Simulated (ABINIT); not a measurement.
# TiCo: hubbard response calculation (part 3 of 3)

Continued. System: TiCo (2 atoms in the cell). Method: Kohn-Sham DFT of a periodic cell, PBEsol, DFT+U, unnamed-code PAW PBE default generated set, frozen core, spin-polarised (ABINIT 10.8.3); cutoff 380.96 eV, 4×4×4 k-mesh, fermi-dirac of 0.2 eV, collinear spins. The structure derives from a Materials Project entry.

Geometry of the input (Å; fractional positions):
```
2.9861  0.0000  0.0000
0.0000  2.9861  0.0000
0.0000  0.0000  2.9861
Co 0.5000  0.5000  0.5000
Ti 0.0000  0.0000  0.0000
```

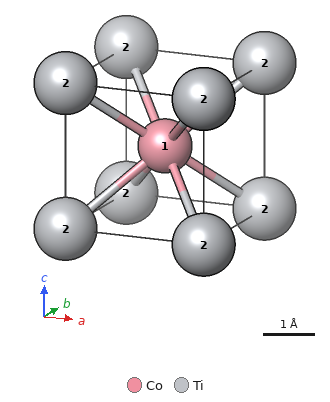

The structure (ball-and-stick view of the cell of the calculation, seen slightly off an axis; atoms are numbered from 1 in the order of the input). An atom can appear more than once, as a periodic image.

### Log, continued
```
 cartesian forces (hartree/bohr) at end:
    1      0.00000005737199    -0.00000009530680    -0.00000001888381
    2     -0.00000005737199     0.00000009530680     0.00000001888381
 frms,max,avg= 6.5144787E-08 9.5306802E-08  -3.467E-08 -6.119E-08 -2.993E-08 h/b

 cartesian forces (eV/Angstrom) at end:
    1      0.00000295018626    -0.00000490087283    -0.00000097104440
    2     -0.00000295018626     0.00000490087283     0.00000097104440
 frms,max,avg= 3.3498796E-06 4.9008728E-06  -1.783E-06 -3.146E-06 -1.539E-06 e/A
 length scales=  1.000000000000  1.000000000000  1.000000000000 bohr
              =  0.529177210544  0.529177210544  0.529177210544 angstroms
 Fermi (or HOMO) energy (hartree) =   0.33013   Average Vxc (hartree)=  -0.45591
 Magnetization (Bohr magneton)=  1.01529600E+00
 Total spin up =  1.50076480E+01   Total spin down =  1.39923520E+01
 Eigenvalues (hartree) for nkpt=  36  k points, SPIN UP:
 kpt#   1, nband= 20, wtk=  0.01563, kpt=  0.0000  0.0000  0.0000 (reduced coord)
  -3.17701   -1.83212   -1.83212   -1.83212   -1.75322   -0.87896   -0.87896   -0.87896
   0.04856    0.15610    0.15610    0.24004    0.24004    0.24004    0.34306    0.34306
   0.43318    0.43318    0.43318    0.65751
      occupation numbers for kpt#   1
   1.00000    1.00000    1.00000    1.00000    1.00000    1.00000    1.00000    1.00000
   1.00000    1.00000    1.00000    1.00000    1.00000    1.00000    0.14684    0.14684
   0.00000    0.00000    0.00000    0.00000
 prteigrs : prtvol=0 or 1, do not print more k-points.

 Eigenvalues (hartree) for nkpt=  36  k points, SPIN DOWN:
 kpt#   1, nband= 20, wtk=  0.01563, kpt=  0.0000  0.0000  0.0000 (reduced coord)
  -3.11887   -1.77525   -1.77525   -1.77525   -1.75842   -0.88430   -0.88430   -0.88430
   0.04578    0.21262    0.21262    0.27512    0.27512    0.27512    0.38423    0.38423
   0.43288    0.43288    0.43288    0.65651
      occupation numbers for kpt#   1
   1.00000    1.00000    1.00000    1.00000    1.00000    1.00000    1.00000    1.00000
   1.00000    1.00000    1.00000    0.99944    0.99944    0.99944    0.00064    0.00064
   0.00000    0.00000    0.00000    0.00000
 prteigrs : prtvol=0 or 1, do not print more k-points.

--- !EnergyTerms
iteration_state     : {dtset: 2, }
comment             : Components of total free energy in Hartree
kinetic             :  2.67989668903939E+01
hartree             :  6.02589265136666E+01
xc                  : -9.38421738123266E+00
Ewald energy        : -1.37848524263372E+02
psp_core            :  7.97037542402534E+00
local_psp           : -1.50711525247176E+02
PAW spherical_terms : -1.95887641557856E+00
internal            : -2.04874874479273E+02
'-kT*entropy'       : -6.42928988170575E-03
total_energy        : -2.04881303769155E+02
total_energy_eV     : -5.57510429144264E+03
...

--- !EnergyTermsDC
iteration_state     : {dtset: 2, }
comment             : '"Double-counting" decomposition of free energy'
band_energy         : -2.29575878414126E+01
Ewald energy        : -1.37848524263372E+02
psp_core            :  7.97037542402534E+00
xc_dc               : -5.76183022811782E+01
PAW spherical_terms :  5.59283830253929E+00
internal            : -2.04861200659398E+02
'-kT*entropy'       : -6.42928988170575E-03
total_energy_dc     : -2.04867629949280E+02
total_energy_dc_eV  : -5.57473220784856E+03
...

--- !EnergyTermsWithPAWCore
iteration_state     : {dtset: 2, }
comment             : 'Components of total free energy, including PAW core contributions'
Total energy        : -2.22970381073926E+03
Total energy DC     : -2.22969013691939E+03
Total energy (eV)   : -6.06733316081618E+04
Total energy DC (eV): -6.06729595245677E+04
...

 Cartesian components of stress tensor (hartree/bohr^3)
  sigma(1 1)=  2.09503199E-04  sigma(3 2)= -2.99885555E-10
  sigma(2 2)=  2.09503139E-04  sigma(3 1)= -1.68048473E-10
  sigma(3 3)=  2.09502987E-04  sigma(2 1)=  1.54308791E-11

-Cartesian components of stress tensor (GPa)         [Pressure= -6.1638E+00 GPa]
- sigma(1 1)=  6.16379691E+00  sigma(3 2)= -8.82293765E-06
- sigma(2 2)=  6.16379517E+00  sigma(3 1)= -4.94415678E-06
- sigma(3 3)=  6.16379069E+00  sigma(2 1)=  4.53992137E-07

================================================================================
== DATASET  3 ==================================================================

--- !DatasetInfo
iteration_state: {dtset: 3, }
dimensions: {natom: 2, nkpt: 36, mband: 20, nsppol: 2, nspinor: 1, nspden: 2, mpw: 456, }
cutoff_energies: {ecut:  14.0, pawecutdg:  28.0, }
electrons: {nelect:   2.90000000E+01, charge:   0.00000000E+00, occopt:   3.00000000E+00, tsmear:   7.34986000E-03, }
meta: {optdriver: 0, ionmov: 0, optcell: 0, iscf: 17, paral_kgb: 0, }
...

 Real(R)+Recip(G) space primitive vectors, cartesian coordinates (Bohr,Bohr^-1):
 R(1)=  5.6429320  0.0000000  0.0000000  G(1)=  0.1772128  0.0000000  0.0000000
 R(2)=  0.0000000  5.6429320  0.0000000  G(2)=  0.0000000  0.1772128  0.0000000
 R(3)=  0.0000000  0.0000000  5.6429320  G(3)=  0.0000000  0.0000000  0.1772128
 Unit cell volume ucvol=  1.7968608E+02 bohr^3
 Angles (23,13,12)=  9.00000000E+01  9.00000000E+01  9.00000000E+01 degrees

 Coarse grid specifications (used for wave-functions):

 getcut: wavevector=  0.0000  0.0000  0.0000  ngfft=  20  20  20
         ecut(hartree)=     14.000   => boxcut(ratio)=   2.10424

 Fine grid specifications (used for densities):

 getcut: wavevector=  0.0000  0.0000  0.0000  ngfft=  30  30  30
         ecut(hartree)=     28.000   => boxcut(ratio)=   2.23189

 getcut : COMMENT -
  Note that boxcut > 2.2 ; recall that boxcut=Gcut(box)/Gcut(sphere) = 2
  is sufficient for exact treatment of convolution.
  Such a large boxcut is a waste : you could raise ecut
  e.g. ecut=   34.869253 Hartrees makes boxcut=2

--------------------------------------------------------------------------------

-inwffil : will read wavefunctions from disk file runi_DS3_WFK

 ******************************************
 DFT+U Method used: FLL
 ******************************************

================================================================================

--- !BeginCycle
iteration_state: {dtset: 3, }
solver: {iscf: 17, nstep: 120, nline: 4, wfoptalg: 10, }
tolerances: {tolvrs: 1.00E-09, }
...

     iter   Etot(hartree)      deltaE(h)  residm     nres2   difmagsph maxmagsph
 ETOT  1  -204.85404272808    -2.049E+02 4.006E-08 8.362E-02 1.325E+00 1.325E+00
 ETOT  2  -204.85453661740    -4.939E-04 5.154E-07 6.627E-01 4.697E-02 1.278E+00
 ETOT  3  -204.85395568315     5.809E-04 6.053E-05 2.886E-04 3.497E-02 1.313E+00
 ETOT  4  -204.85396370063    -8.017E-06 2.742E-07 5.631E-04 1.706E-03 1.314E+00
 ETOT  5  -204.85396355592     1.447E-07 1.511E-08 2.751E-04 1.096E-03 1.315E+00
 ETOT  6  -204.85396308781     4.681E-07 3.551E-08 3.429E-05 7.972E-04 1.316E+00
 ETOT  7  -204.85396326151    -1.737E-07 2.739E-08 1.844E-04 1.181E-03 1.317E+00
 ETOT  8  -204.85396318593     7.558E-08 1.873E-08 4.267E-06 3.262E-04 1.317E+00
 ETOT  9  -204.85396319408    -8.152E-09 2.275E-09 8.180E-06 2.739E-04 1.317E+00
 ETOT 10  -204.85396319329     7.911E-10 9.794E-10 2.416E-07 3.128E-04 1.317E+00
 ETOT 11  -204.85396319340    -1.111E-10 3.064E-11 6.876E-08 3.518E-05 1.318E+00
 ETOT 12  -204.85396319340     3.325E-12 8.199E-12 1.643E-09 1.504E-05 1.318E+00
 ETOT 13  -204.85396319340    -7.162E-12 2.727E-12 7.207E-09 5.868E-06 1.318E+00
 ETOT 14  -204.85396319340     3.155E-12 1.902E-12 4.457E-11 6.024E-06 1.318E+00

 At SCF step   14       nres2   =  4.46E-11 < tolvrs=  1.00E-09 =>converged.

 Cartesian components of stress tensor (hartree/bohr^3)
  sigma(1 1)=  2.02747884E-04  sigma(3 2)=  1.50608551E-10
  sigma(2 2)=  2.02747962E-04  sigma(3 1)= -2.50611204E-11
  sigma(3 3)=  2.02747759E-04  sigma(2 1)=  1.94590758E-11

--- !ResultsGS
iteration_state: {dtset: 3, }
comment   : Summary of ground state results
lattice_vectors:
- [  5.6429320,   0.0000000,   0.0000000, ]
- [  0.0000000,   5.6429320,   0.0000000, ]
- [  0.0000000,   0.0000000,   5.6429320, ]
lattice_lengths: [   5.64293,    5.64293,    5.64293, ]
lattice_angles: [ 90.000,  90.000,  90.000, ] # degrees, (23, 13, 12)
lattice_volume:   1.7968608E+02
convergence: {deltae:  3.155E-12, res2:  4.457E-11, residm:  1.902E-12, diffor: null, }
etotal    :  -2.04853963E+02
entropy   :   0.00000000E+00
fermie    :   3.30464535E-01
cartesian_stress_tensor: # hartree/bohr^3
- [  2.02747884E-04,   1.94590758E-11,  -2.50611204E-11, ]
- [  1.94590758E-11,   2.02747962E-04,   1.50608551E-10, ]
- [ -2.50611204E-11,   1.50608551E-10,   2.02747759E-04, ]
pressure_GPa:  -5.9650E+00
xred      :
- [  5.0000E-01,   5.0000E-01,   5.0000E-01, Co]
- [  0.0000E+00,   0.0000E+00,   0.0000E+00, Ti]
cartesian_forces: # hartree/bohr
- [  4.87429062E-08,   2.08211080E-07,   2.16577284E-08, ]
- [ -4.87429062E-08,  -2.08211080E-07,  -2.16577284E-08, ]
force_length_stats: {min:   2.14934367E-07, max:   2.14934367E-07, mean:   2.14934367E-07, }
...

 Integrated electronic and magnetization densities in atomic spheres:
 ------------------------------------------------------------------------------------------------------------
 Radius=ratsph(iatom), smearing ratsm=  0.0000. Diff(up-dn)=approximate z local magnetic moment.
    Atom    Radius    up_density   dn_density  Total(up+dn)  Diff(up-dn)
    1 Co   2.62861     9.190843     7.873319     17.064162     1.317525
    2 Ti   2.63806     5.430525     5.669559     11.100084    -0.239034
 ------------------------------------------------------------------------------------------------------------
  Sum:                14.621368    13.542878     28.164246     1.078490
 Total magnetization (from the atomic spheres):                1.078490
 Total magnetization (exact up - dn):                          1.016091

 ---------- DFT+U DATA ---------------------------------------------------

 ====== For Atom     1, occupations for correlated orbitals. lpawu =   2

 Atom   1. Occ. for lpawu and for spin  1 =   4.39660
 Atom   1. Occ. for lpawu and for spin  2 =   3.03794
 => On atom   1,  local Mag. for lpawu is       -1.358656

 == Occupation matrix for correlated orbitals:

 Occupation matrix for spin  1
     0.86977   -0.00000    0.00000    0.00000    0.00000
    -0.00000    0.86977    0.00000    0.00000   -0.00000
     0.00000    0.00000    0.89365   -0.00000    0.00000
     0.00000    0.00000   -0.00000    0.86977    0.00000
     0.00000   -0.00000    0.00000    0.00000    0.89365

 Occupation matrix for spin  2
     0.80173    0.00000   -0.00000    0.00000   -0.00000
     0.00000    0.80173    0.00000   -0.00000   -0.00000
    -0.00000    0.00000    0.31638    0.00000   -0.00000
     0.00000   -0.00000    0.00000    0.80173   -0.00000
    -0.00000   -0.00000   -0.00000   -0.00000    0.31638

 ---------- calculate U, (J) start ----------

 All pawujat  ok and equal to   1
 macro_uj=1 and nspden=2: standard determination of Hubbard U-parameter

*********************************************************************
************************  Linear Response U  ************************

 Info printed for perturbed atom:    1

  Perturbations           Occupations
 --------------- -----------------------------
    alpha [eV]     Unscreened      Screened
 --------------- -----------------------------
   0.0000000000   7.4476815261   7.4476815261
   0.1000000000   7.4222198341   7.4345412792

                    Scalar response functions:
                    Chi0 [eV^-1]:     -0.56582
                    Chi [eV^-1]:      -0.13140

 The scalar U from the two-point regression scheme is   5.84285 eV.
*********************************************************************
*********************************************************************
Note: For more reliable linear regressions of the response
matrices, it is advised that you have more than two points.
See the LRUJ protocol for more information.

 URES      ii    nat       r_max    U(J)[eV]   U_ASA[eV]   U_inf[eV]
 URES       1      1     0.00000     1.46071     1.41582     1.35410
 URES       2      8     9.77380     5.12151     4.96411     4.74771
 URES       3     27     9.77380     5.62672     5.45380     5.21605
 URES       4     64    19.54770     5.75157     5.57482     5.33179
 URES       5    125    19.54770     5.79611     5.61798     5.37307
 URES       6    216    29.32150     5.81580     5.63707     5.39132

 ---------- calculate U, (J) end --------------

================================================================================

 ----iterations are completed or convergence reached----

 Mean square residual over all n,k,spin=   98.524E-15; max=  19.023E-13
 reduced coordinates (array xred) for    2 atoms
       0.500000000000      0.500000000000      0.500000000000
       0.000000000000      0.000000000000      0.000000000000
 rms dE/dt=  7.1688E-07; max dE/dt=  1.0749E-06; dE/dt below (all hartree)
    1      -0.000000072995     -0.000001274912      0.000000018861
    2       0.000000477110      0.000001074930      0.000000263287

 cartesian coordinates (angstrom) at end:
    1      1.49305549500000     1.49305549500000     1.49305549500000
    2      0.00000000000000     0.00000000000000     0.00000000000000

 cartesian forces (hartree/bohr) at end:
    1      0.00000004874291     0.00000020821108     0.00000002165773
    2     -0.00000004874291    -0.00000020821108    -0.00000002165773
 frms,max,avg= 1.2409241E-07 2.0821108E-07  -3.581E-08  1.772E-08 -2.500E-08 h/b

 cartesian forces (eV/Angstrom) at end:
    1      0.00000250646101     0.00001070664424     0.00000111368517
    2     -0.00000250646101    -0.00001070664424    -0.00000111368517
 frms,max,avg= 6.3810885E-06 1.0706644E-05  -1.841E-06  9.112E-07 -1.286E-06 e/A
 length scales=  1.000000000000  1.000000000000  1.000000000000 bohr
              =  0.529177210544  0.529177210544  0.529177210544 angstroms
 Fermi (or HOMO) energy (hartree) =   0.33046   Average Vxc (hartree)=  -0.45595
 Magnetization (Bohr magneton)=  1.01609515E+00
 Total spin up =  1.50080476E+01   Total spin down =  1.39919524E+01
 Eigenvalues (hartree) for nkpt=  36  k points, SPIN UP:
 kpt#   1, nband= 20, wtk=  0.01563, kpt=  0.0000  0.0000  0.0000 (reduced coord)
  -3.17868   -1.83373   -1.83373   -1.83373   -1.75266   -0.87841   -0.87841   -0.87841
   0.04854    0.15657    0.15657    0.24053    0.24053    0.24053    0.34343    0.34343
   0.43364    0.43364    0.43364    0.65744
      occupation numbers for kpt#   1
   1.00000    1.00000    1.00000    1.00000    1.00000    1.00000    1.00000    1.00000
   1.00000    1.00000    1.00000    1.00000    1.00000    1.00000    0.14622    0.14622
   0.00000    0.00000    0.00000    0.00000
 prteigrs : prtvol=0 or 1, do not print more k-points.

 Eigenvalues (hartree) for nkpt=  36  k points, SPIN DOWN:
 kpt#   1, nband= 20, wtk=  0.01563, kpt=  0.0000  0.0000  0.0000 (reduced coord)
  -3.12023   -1.77656   -1.77656   -1.77656   -1.75799   -0.88389   -0.88389   -0.88389
   0.04570    0.21319    0.21319    0.27583    0.27583    0.27583    0.38484    0.38484
   0.43326    0.43326    0.43326    0.65639
      occupation numbers for kpt#   1
   1.00000    1.00000    1.00000    1.00000    1.00000    1.00000    1.00000    1.00000
   1.00000    1.00000    1.00000    0.99941    0.99941    0.99941    0.00061    0.00061
   0.00000    0.00000    0.00000    0.00000
 prteigrs : prtvol=0 or 1, do not print more k-points.

--- !EnergyTerms
iteration_state     : {dtset: 3, }
comment             : Components of total free energy in Hartree
kinetic             :  2.67966104134915E+01
hartree             :  6.02386143363727E+01
xc                  : -9.38465179641300E+00
Ewald energy        : -1.37848524263372E+02
psp_core            :  7.97037542402534E+00
local_psp           : -1.50686664259774E+02
PAW spherical_terms : -1.96062582931276E+00
internal            : -2.04874865974982E+02
'-kT*entropy'       : -6.42029507670055E-03
total_energy        : -2.04881286270059E+02
total_energy_eV     : -5.57510381526798E+03
...

--- !EnergyTermsDC
iteration_state     : {dtset: 3, }
comment             : '"Double-counting" decomposition of free energy'
band_energy         : -2.29601908031070E+01
Ewald energy        : -1.37848524263372E+02
psp_core            :  7.97037542402534E+00
xc_dc               : -5.75978673650110E+01
PAW spherical_terms :  5.58866410913992E+00
internal            : -2.04847542898325E+02
'-kT*entropy'       : -6.42029507670055E-03
total_energy_dc     : -2.04853963193401E+02
total_energy_dc_eV  : -5.57436031647562E+03
...

--- !EnergyTermsWithPAWCore
iteration_state     : {dtset: 3, }
comment             : 'Components of total free energy, including PAW core contributions'
Total energy        : -2.22970379324017E+03
Total energy DC     : -2.22967647016351E+03
Total energy (eV)   : -6.06733311319871E+04
Total energy DC (eV): -6.06725876331948E+04
...

 Cartesian components of stress tensor (hartree/bohr^3)
  sigma(1 1)=  2.02747884E-04  sigma(3 2)=  1.50608551E-10
  sigma(2 2)=  2.02747962E-04  sigma(3 1)= -2.50611204E-11
  sigma(3 3)=  2.02747759E-04  sigma(2 1)=  1.94590758E-11

-Cartesian components of stress tensor (GPa)         [Pressure= -5.9650E+00 GPa]
- sigma(1 1)=  5.96504870E+00  sigma(3 2)=  4.43105656E-06
- sigma(2 2)=  5.96505098E+00  sigma(3 1)= -7.37323617E-07
- sigma(3 3)=  5.96504500E+00  sigma(2 1)=  5.72505775E-07

== END DATASET(S) ==============================================================
================================================================================

 -outvars: echo values of variables after computation  --------
            acell      1.0000000000E+00  1.0000000000E+00  1.0000000000E+00 Bohr
           etotal1    -2.0490870266E+02
           etotal2    -2.0486762995E+02
           etotal3    -2.0485396319E+02
            fcart1     5.4444845443E-08 -1.0273143408E-07 -7.2079406810E-08
                      -5.4444845443E-08  1.0273143408E-07  7.2079406810E-08
            fcart2     5.7371988302E-08 -9.5306802389E-08 -1.8883807011E-08
                      -5.7371988302E-08  9.5306802389E-08  1.8883807011E-08
            fcart3     4.8742906199E-08  2.0821108045E-07  2.1657728408E-08
                      -4.8742906199E-08 -2.0821108045E-07 -2.1657728408E-08
            rprim      5.6429319527E+00  0.0000000000E+00  0.0000000000E+00
                       0.0000000000E+00  5.6429319527E+00  0.0000000000E+00
                       0.0000000000E+00  0.0000000000E+00  5.6429319527E+00
           strten1     2.2986440584E-04  2.2986438943E-04  2.2986416127E-04
                       1.1481310194E-10 -3.5903186295E-11  2.3876698323E-11
           strten2     2.0950319882E-04  2.0950313948E-04  2.0950298741E-04
                      -2.9988555529E-10 -1.6804847313E-10  1.5430879102E-11
           strten3     2.0274788438E-04  2.0274796198E-04  2.0274775853E-04
                       1.5060855120E-10 -2.5061120364E-11  1.9459075767E-11
           xangst      1.4930554950E+00  1.4930554950E+00  1.4930554950E+00
                       0.0000000000E+00  0.0000000000E+00  0.0000000000E+00
             xred      5.0000000000E-01  5.0000000000E-01  5.0000000000E-01
                       0.0000000000E+00  0.0000000000E+00  0.0000000000E+00
 Calculation completed.
```

### File lruj.log
```
.Version 10.8.3 of LRUJ
--------------------------------------------------------|---------------------------------------
 Linear:        -0.5619307    -0.1314274     5.8291864  |    0.0001885    0.0000012    0.0006008
 Quadratic:     -0.5621933    -0.1314257     5.8301124  |    0.0000111    0.0000001    0.0000353
*************************************************************************************************
*************************************************************************************************
```

### Summary

| quantity | value |
| --- | --- |
| outcome | converged |
| space group (tolerance 0.01 Å) | Pm-3m (221) |
| electrons treated | 29 |
| free energy | −5575.1044 eV |
| Fermi energy | 8.974 eV |
| gap on the k-point mesh | none (metallic) |
| net moment of the cell | 1.01 μB |
| pressure | −6.36 GPa |
| largest force (length of the vector) | under 0.001 eV/Å |

### Remarks

Points of doubt noted for this run: cell small for linear response; cutoff too low for stress. The k-point mesh may be coarse for a cell of this size, so the results may not be converged.

Hardware used: one thread of Arm Neoverse V2. The host was shared with other jobs.
